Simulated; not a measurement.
## Mending a single-point calculation on AlN

System: AlN (4 atoms in the cell).
Method of run A: DFT, PBE-sol, plane waves, PAW.

The structure derives from a Materials Project entry. Text and figures count atoms from 1; the logs count them from 0 in places.

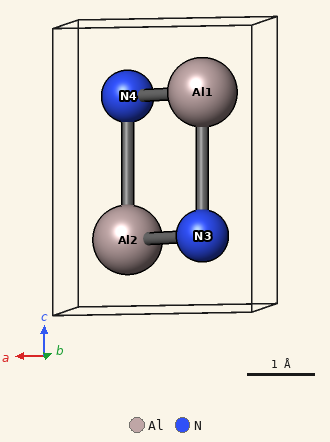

The input geometry (ball-and-stick view of the cell of the calculation, seen at an oblique angle; atoms are numbered from 1 in the order of the input).

### Input, run A
```yaml
crystal:
  lattice:
    - [3.2586851769, 0.0, 0.0]
    - [-1.6293425885, 2.8221041461, 0.0]
    - [0.0, 0.0, 4.3260103409]
  atoms:
    - { symbol: Al, position: [0.3333333333, 0.6666666667, 0.75] }
    - { symbol: Al, position: [0.6666666667, 0.3333333333, 0.25] }
    - { symbol: "N", position: [0.3333333333, 0.6666666667, 0.25] }
    - { symbol: "N", position: [0.6666666667, 0.3333333333, 0.75] }
basis:
  ecutwfc: 420
kpoints:
  mp_grid: { grid: [12, 12, 6] }
hamiltonian:
  xc: PBE-sol
scf:
  occupations: { method: gaussian, width: 0.05 }
  max_iter: 50
output:
  forces: true
  eigenvalues: true
  stress: true
```

Command:
```bash
dft run input.yaml --threads 1 --pin off --max-ram 2560MiB --backend cpu --events-out ev --progress --plain --runs-dir out
```

Hardware: 1 thread of Arm Neoverse V2, 112 GiB of memory available, shared host.

### Output (run A)
```
Error: YAML parse error: error: line 16 column 7: hamiltonian.xc: unknown variant `PBE-sol`, expected one of `lda`, `lda-pw`, `pw92`, `pbe`, `pbesol`, `rpbe`, `revpbe`, `blyp`, `pbe0`, `revpbe0`, `b3lyp`, `b3lyp5`, `hse06`, `wpbeh`, `hiss`, `lc_wpbe`, `cam_b3lyp`, `hf`, `r2scan`, `r2scanh`, `r2scan0`, `r2scan50`
  --> <input>:16:7
   |
14 |   mp_grid: { grid: [12, 12, 6] }
15 | hamiltonian:
16 |   xc: PBE-sol
   |       ^ hamiltonian.xc: unknown variant `PBE-sol`, expected one of `lda`, `lda-pw`, `pw92`, `pbe`, `pbesol`, `rpbe`, `revpbe`, `blyp`, `pbe0`, `revpbe0`, `b3lyp`, `b3lyp5`, `hse06`, `wpbeh`, `hiss`, `lc_wpbe`, `cam_b3lyp`, `hf`, `r2scan`, `r2scanh`, `r2scan0`, `r2scan50`
17 | scf:
18 |   occupations: { method: gaussian, width: 0.05 }
   |
```

What should be changed in this input?

Answer. This input holds a deliberate fault: an unknown functional (`hamiltonian.xc`). The program refused the input: “YAML parse error: error: line 16 column 7: hamiltonian.xc: unknown variant `PBE-sol`, expected one of `lda`, `lda-pw`, `pw92`, `pbe`, `pbesol`, `rpbe`, `revpbe`, `blyp`, `pbe0`, `revpbe0`, `b3lyp`, `b3lyp5`, `hse06`, `wpbeh`, `hiss`, `lc_wpbe`, `cam_b3lyp`, `hf`, `r2scan`, `r2scanh`, `r2scan0`, `r2scan50` …”

A run of the same system that converges differs from this input as follows (lines with − go, lines with + come):
```diff
-  xc: PBE-sol
+  xc: pbesol
-  max_iter: 50
```

### Output, shortened to warnings, some set-up lines, iterations and results (run B)
```
Basis set: ecut = 420 eV, 759 PW (Γ), exchange–correlation on 48×48×60 points (8 copies of the dense FFT grid, shifted against one another)
Symmetry: 24 space group operations
k-points: 76 of 864
Initial density: superposition of atomic densities (neutral atoms: chi_scale 0, normalization atom), corrected by the library's trained network
[...]
SCF iter   1: F=—  HF=-1811.510131 eV  |F-HF|=—  |Δ(HF+E_count)|=         —  Δρ=8.01e-3  dr2=2.63e-2  ethr=1.77e-3  ⟨swp⟩=5.7  Hψ=5921  notcnv=0
SCF iter   2: F=—  HF=-1811.503527 eV  |F-HF|=—  |Δ(HF+E_count)|=   6.60e-3  Δρ=3.26e-3  dr2=3.15e-3  ethr=1.65e-4  ⟨swp⟩=2.5  Hψ=2308  notcnv=0
SCF iter   3: F=—  HF=-1811.502571 eV  |F-HF|=—  |Δ(HF+E_count)|=   9.56e-4  Δρ=5.70e-4  dr2=4.80e-5  ethr=1.97e-5  ⟨swp⟩=2.1  Hψ=1388  notcnv=0
SCF iter   4: F=—  HF=-1811.502495 eV  |F-HF|=—  |Δ(HF+E_count)|=   7.61e-5  Δρ=4.99e-5  dr2=3.98e-7  ethr=3.00e-7  ⟨swp⟩=2.4  Hψ=1533  notcnv=0
SCF iter   5: F=-1811.502495 eV  HF=-1811.502495 eV  |F-HF|=2.14e-11  |Δ(HF+E_count)|=   2.59e-7  Δρ=4.81e-6  dr2=4.57e-9  ethr=2.49e-9  ⟨swp⟩=1.7  Hψ=1108  notcnv=0
SCF iter   6: F=-1811.502495 eV  HF=-1811.502495 eV  |F-HF|=2.41e-11  |Δ(HF+E_count)|=  5.27e-10  Δρ=5.86e-7  dr2=3.76e-11  ethr=2.85e-11  ⟨swp⟩=1.1  Hψ=2800  notcnv=0
SCF 1 converged in 6 iterations: F = -1811.502495 eV  dr2 = 3.76e-11
SCF converged after 6 iterations
Free energy (F): -1811.502495 eV
Harris-Foulkes:  -1811.502495 eV  (|F-HF|=2.41e-11)
Internal energy: -1811.502495 eV  (E = F + TS)
E sigma→0 (E₀):  -1811.502495 eV
Fermi energy:    10.594954 eV
--- Per-component energies (eV) ---
  E_band       = 38.464208
  E_kinetic    = 319.413063
  E_local      = -430.421395  (includes V_loc(G=0)·N_el)
  E_nonlocal   = 110.287677
  E_hartree    = 150.731216
  E_xc         = -202.151495
  E_vxc        = -216.021972  (∫ρ·V_xc dr)
  E_paw        = -1155.113375  (= ΣΔE_a)
  E_vpaw       = -46.255743  (= ΣTr[D̂ρ^β])
  E_aug_tail   = 0.000194  (compensation charges beyond the density's cutoff)
  E_ewald      = -604.342855
  E_core_change = 0.094476  (= ΣΔE_core)
  E_smearing   = -0.000000  (= −TS)
  E_closure    = -0.000000  (closes the sum)
  Σ components = -1811.502495   (vs F -1811.502495, Δ=0.00e0)
--- Forces (eV/Å), atoms counted from 1 ---
  atom   1  Al    -0.00000000    -0.00000000     0.00000000
  atom   2  Al     0.00000000     0.00000000     0.00000000
  atom   3  N      0.00000000     0.00000000     0.00000000
  atom   4  N     -0.00000000    -0.00000000     0.00000000
  max |Σ_I F_I| component: 4.63e-17 eV/Å
--- Stress (GPa, compression-positive) ---
        1.835519       0.000000       0.000000
        0.000000       1.835519       0.000000
        0.000000       0.000000      -7.536658
  P = ⅓ Tr σ = -1.2885 GPa (-12.885 kbar)
```

### The two runs side by side

| quantity | run A | run B |
| --- | --- | --- |
| outcome | refused | converged |
| free energy per atom (eV) | – | −452.8756 |
| gap on the mesh (eV) | – | 3.06 |
| pressure (GPa) | – | −1.29 |
| volume per atom (Å³) | – | 9.95 |
| largest force (eV/Å) | – | 0.000 |
| SCF iterations | – | 6 |
| irreducible k-points | – | 76 |
| plane waves at Γ | – | 759 |
